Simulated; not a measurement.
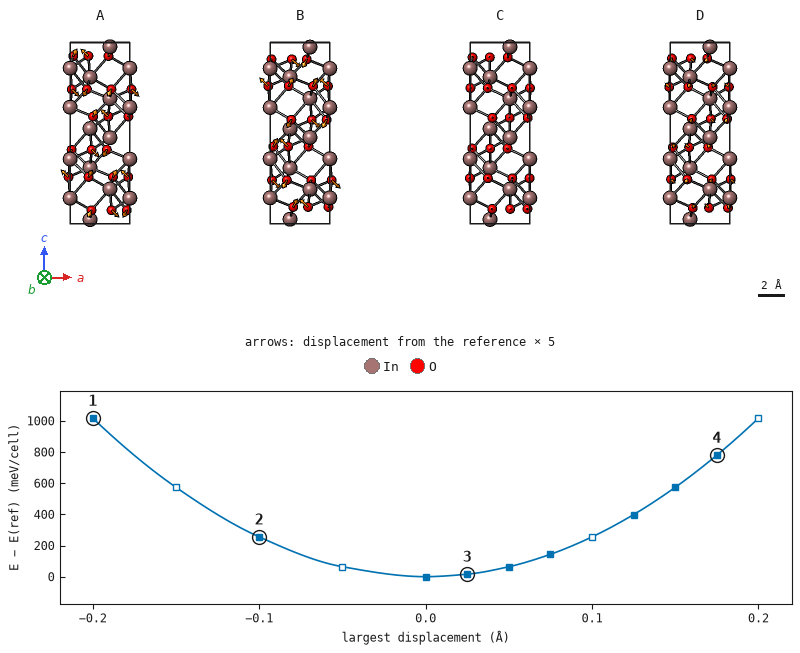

Energy scan for crystalline In₂O₃ (R-3c), in which a normal mode at the zone centre is frozen in with the cell fixed, the amplitude being the largest displacement of an atom. The frames are shuffled; the numbered points of the plot belong to them. Hollow markers are points alike by symmetry, not computed again. Style: ball-and-stick. Shown: the conventional cell (3 times the calculation's cell), repeated 1 × 1 × 1 with one cell outlined, along the b axis. Orange arrows: displacements from the reference. Lengths and directions refer to the drawn axes.

These are results of DFT LDA, scalar-relativistic, plane waves, PAW, not measurements. Settings: plane-wave cutoff 420 eV; k-point mesh 6 × 6 × 6; occupations gaussian; smearing width 0.05 eV; no spin polarisation. Energies (free energies at the smearing named) are counted from the relaxed crystal.

Question: Match the frames to the points.

Answer: Point 1 is frame B (the amplitude −0.20 Å, 1017 meV/cell); 2 is frame D (the amplitude −0.10 Å, 255 meV/cell); 3 is frame C (the amplitude 0.025 Å, 16 meV/cell); 4 is frame A (the amplitude 0.175 Å, 780 meV/cell). The harmonic wavenumber of the mode is 376 cm⁻¹, a stable vibration. Of the computed points the lowest is at the amplitude 0.00 Å, 0 meV/cell. The end points stand at 1017 meV/cell (−0.20 Å) and 1017 meV/cell (0.20 Å). The well is symmetric. At the highest point the shortest interatomic distance is 2.06 Å, against 2.11 Å in the reference. The distortion takes the space group from R-3c to R-3.

Wall time of the runs, where recorded: LDA single point (9 runs, 10 atoms), 6.7 to 27 s each; LDA phonon run, 6.9 min. They ran on 2 threads of Arm Neoverse V2 or Intel Xeon at 2.5 GHz (Skylake/Cascade Lake). Launch command: `dft run input.yaml --threads 2 --pin off --max-ram 5120MiB --backend cpu --events-out ev --progress --plain --runs-dir out`. Each time covers all that its run computed. The hosts were shared, so the times are rough. The program was a development build.
